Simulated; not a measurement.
Structure data:

```
Gd Ta O
1.0
     7.10124    0.00000    0.00000
     0.00000   11.20476    0.00000
    -3.32052    0.00000    3.90112
Gd Ta O
4 4 16
Direct
  0.50000 0.86841 0.75000
  0.00000 0.63159 0.25000
  0.00000 0.36841 0.75000
  0.50000 0.13159 0.25000
  0.00000 0.89932 0.75000
  0.50000 0.60068 0.25000
  0.50000 0.39932 0.75000
  0.00000 0.10068 0.25000
  0.75902 0.96798 0.29286
  0.24098 0.96798 0.20714
  0.74098 0.53202 0.70714
  0.25902 0.53202 0.79286
  0.15465 0.79252 0.65986
  0.84535 0.79252 0.84014
  0.34535 0.70748 0.34014
  0.65465 0.70748 0.15986
  0.25902 0.46798 0.29286
  0.74098 0.46798 0.20714
  0.24098 0.03202 0.70714
  0.75902 0.03202 0.79286
  0.65465 0.29252 0.65986
  0.34535 0.29252 0.84014
  0.84535 0.20748 0.34014
  0.15465 0.20748 0.15986
```

Question: What does this file describe?

Answer: The material is GdTaO$_{4}$. Symmetry: C2/c (No. 15), base-centred monoclinic lattice. Counting shared atoms by their share gives 4 Gd, 4 Ta, 16 O, or 24 atoms. Neighbours within bonding distance: Gd 8, Ta 6 and O 3 to 4 (mean 3.5). Some metal-metal contacts may not be counted.

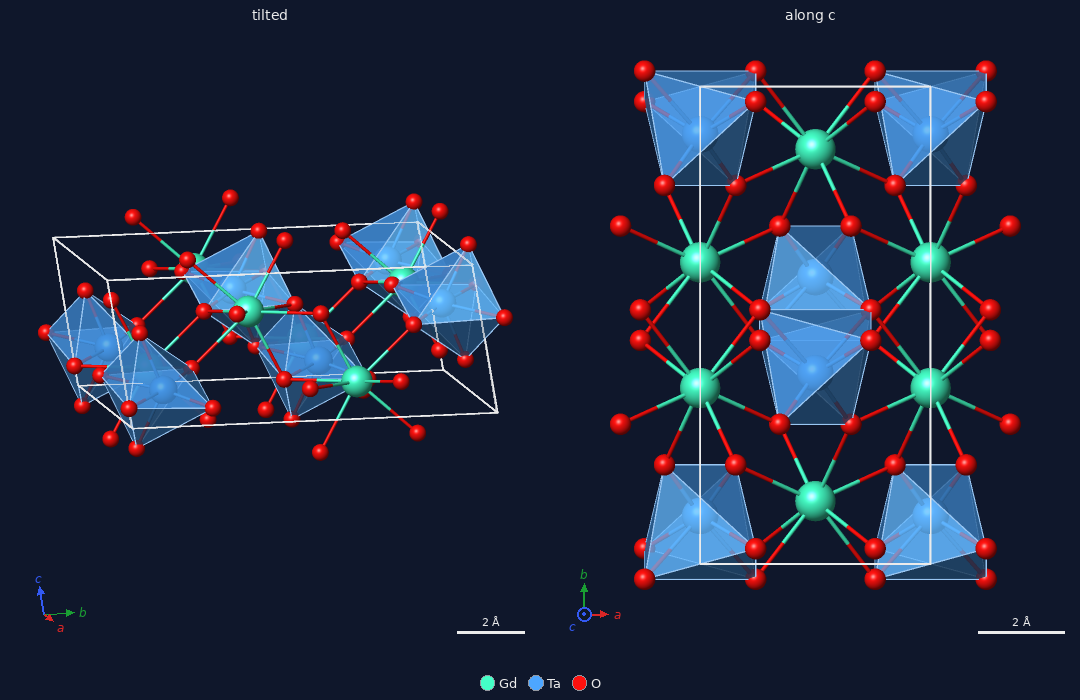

Polyhedral model, viewed slightly off an axis and along the c axis. The outline marks the conventional unit cell. Some atoms of the next cells are drawn as well.

Origin of the cell: a structure listed in the Materials Project. Earlier steps of the study may have refined or changed the cell and positions. A calculation with the program used it as input.

Run time: a run of the calculation behind this (12 atoms in its input, 2 SCF iterations) took 2.1 min (wall time) on 4 threads of Arm Neoverse V1, with a peak memory of 2.4 GiB. Command: `dft run input.yaml --threads 4 --pin off --max-ram 8192MiB --backend cpu --events-out ev --progress --plain --runs-dir out`. The host was shared with other jobs. The program was a development build.
